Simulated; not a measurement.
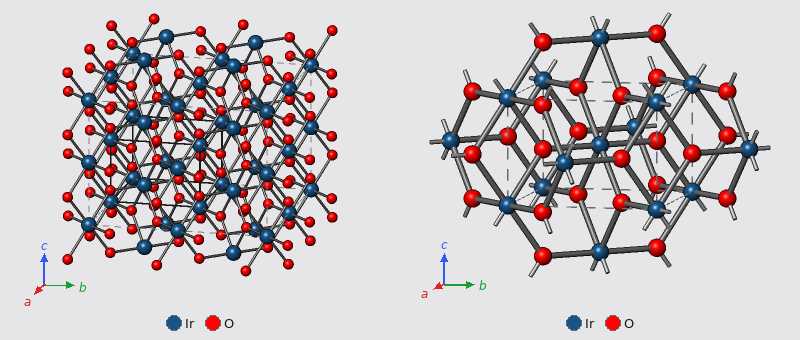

Left: the structure. Right: its underlying net. Nodes are coloured by element. Short stubs are edges that leave the cut-out.

The compound is IrO₂ (space group P4_2/mnm, No. 136), taken as the end point of a relaxation at a target pressure of 2 GPa with DFT PBE, scalar-relativistic, plane waves, PAW.

Bonds are taken as Ir–O below 2.3 Å; no other contact counts. Simplification: prune 0- and 1-connected atoms, fold 2-connected ones into links.

The result is a binodal (3,6)-connected, three-periodic net: O is a 3-connected node; Ir is a 6-connected node, in the ratio 2:1. It is the rtl net, known from rutile. It is a single net, without interpenetration.

```tsv
node	links	point symbol	coordination sequence
O	3	4·6²	3 14 19 62 51 144
Ir	6	4²·6¹⁰·8³	6 10 38 34 102 74
```

Timing: the run behind this (6 atoms in its input) took 80 s (wall time) on one thread of Arm Neoverse V1, with a peak memory of 0.45 GiB. The host was shared, and the program was a development build.
